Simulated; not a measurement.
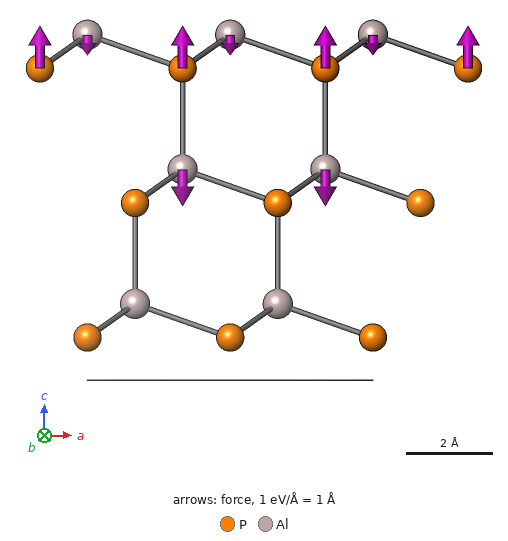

Starting geometry of a slab of composition AlP (cut from the F-43m phase) with the computed forces as purple arrows. A ball-and-stick model of the cell of the calculation, outlined in the plane, without the vacuum, seen along the b axis.

Case: clean slab, lower planes held. The slab is the (1 1 1) face of AlP. 12 atoms are held fixed.

These are results of DFT PBE+D3(BJ), scalar-relativistic, plane waves, PAW, not measurements.

The input:
```yaml
crystal:
  lattice:
    - [7.7102570154, 0.0, 0.0]
    - [-3.8551285077, 6.6772784451, 0.0]
    - [0.0, 0.0, 23.0823233026]
  atoms:
    - { symbol: P, position: [0.5, 0.0, 0.3465855623] }
    - { symbol: P, position: [0.5, 0.5, 0.3465855623] }
    - { symbol: P, position: [0.0, 0.0, 0.3465855623] }
    - { symbol: P, position: [0.0, 0.5, 0.3465855623] }
    - { symbol: Al, position: [0.1666666667, 0.8333333333, 0.3806776595] }
    - { symbol: Al, position: [0.1666666667, 0.3333333333, 0.3806776595] }
    - { symbol: Al, position: [0.6666666667, 0.8333333333, 0.3806776595] }
    - { symbol: Al, position: [0.6666666667, 0.3333333333, 0.3806776595] }
    - { symbol: P, position: [0.6666666667, 0.8333333333, 0.4829539514] }
    - { symbol: P, position: [0.6666666667, 0.3333333333, 0.4829539514] }
    - { symbol: P, position: [0.1666666667, 0.8333333333, 0.4829539514] }
    - { symbol: P, position: [0.1666666667, 0.3333333333, 0.4829539514] }
    - { symbol: Al, position: [0.3333333333, 0.6666666667, 0.5170460486] }
    - { symbol: Al, position: [0.3333333333, 0.1666666667, 0.5170460486] }
    - { symbol: Al, position: [0.8333333333, 0.6666666667, 0.5170460486] }
    - { symbol: Al, position: [0.8333333333, 0.1666666667, 0.5170460486] }
    - { symbol: P, position: [0.8333333333, 0.6666666667, 0.6193223405] }
    - { symbol: P, position: [0.8333333333, 0.1666666667, 0.6193223405] }
    - { symbol: P, position: [0.3333333333, 0.6666666667, 0.6193223405] }
    - { symbol: P, position: [0.3333333333, 0.1666666667, 0.6193223405] }
    - { symbol: Al, position: [0.5, 0.5, 0.6534144377] }
    - { symbol: Al, position: [0.5, 0.0, 0.6534144377] }
    - { symbol: Al, position: [0.0, 0.5, 0.6534144377] }
    - { symbol: Al, position: [0.0, 0.0, 0.6534144377] }
basis:
  ecutwfc: 420
kpoints:
  mp_grid: { grid: [3, 3, 1] }
hamiltonian:
  xc: pbe
  dispersion: d3bj
scf:
  occupations: { method: gaussian, width: 0.05 }
output:
  forces: true
  eigenvalues: true
  write_density: true
  write_potential: true
  elf: true
  volumetric_format: npy
relax:
  adjacent_minimum: "off"
  f_tol: 0.03
  max_steps: 70
  constraints: [{ sites: [0, 1, 2, 3, 4, 5, 6, 7, 8, 9, 10, 11] }]
efield:
  axis: 3
  dipole_correction: true
  ramp_width: 0.04
```

Launched with:
```bash
dft run input.yaml --threads 4 --pin off --max-ram 10240MiB --backend cpu --events-out ev --progress --plain --runs-dir out
```

Q: Is this structure relaxed? If not, where do the atoms go?

A: It isn't relaxed: the largest force vector, on P atoms, is 1.01 eV/Å. The final displacements follow the starting forces only in part (cosine between the two patterns 0.70). The largest moves, 0.15 Å, are those of Al21, Al22, Al23 and Al24. Al22 goes along the normal (−c). Largest moves by element: Al 0.15 Å, P 0.02 Å. The cell stays as it was. Near-neighbour distances that change, for instance: Al13–P19 2.361 → 2.478 Å, P17–Al21 2.361 → 2.310 Å, P10–Al14 2.361 → 2.330 Å. Bond angles that change, for instance: Al16–P18–Al22 109.5° → 105.5°, Al22–P18–Al23 109.5° → 113.1°, P17–Al23–P18 109.5° → 113.1°. Over 3 geometry steps the energy falls by 0.327 eV per cell of the calculation. The largest force component left free by the constraints goes from 1 to 0.017 eV/Å. The run took 10 s on 4 threads of AMD EPYC 9R45 96-Core Processor (Zen 5), with other jobs on the host, peak memory 1.6 GiB.
